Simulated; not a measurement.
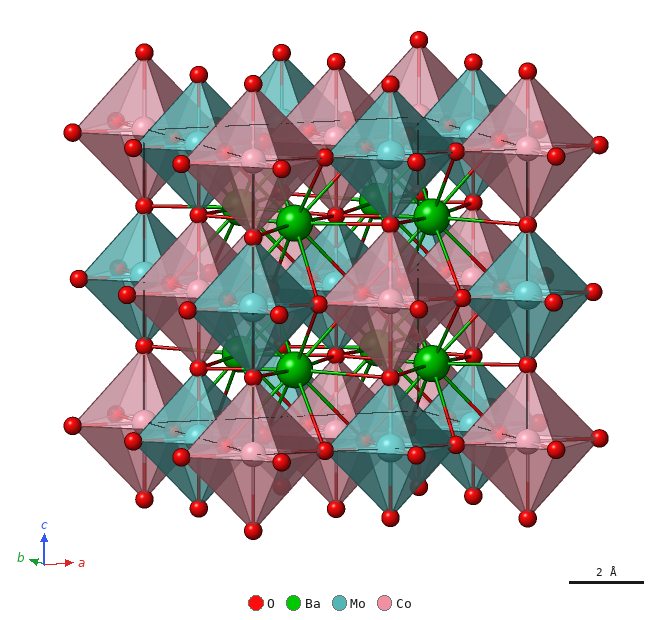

The crystal in a polyhedral representation, seen slightly off an axis. The wireframe shows the conventional unit cell. Some neighbours outside the box are added.

The composition is Ba2CoMoO6.

Which known structure type is this?

Double perovskite (elpasolite, K₂NaAlF₆ type).

What are the neighbours of O?

Four Ba, one Mo and one Co in a distorted octahedral arrangement (about 2.9 Å to Ba, 1.9 Å to Mo, 2.1 Å to Co).

Which atoms are bonded to Ba?

Each Ba has twelve O in a cuboctahedral arrangement at about 2.9 Å.

Name the polyhedra and say how they connect.

The polyhedra are CoO6 octahedra and MoO6 octahedra; they share corners.

Note that this is a structure as deposited in the Crystallography Open Database, scaled to 99.6 % of the listed volume, and that it hasn't been relaxed. A calculation with the program used it as input.

Timing: the run behind this (10 atoms in its input) needed 40 s on 2 threads (processor not recorded). The program was a development build.
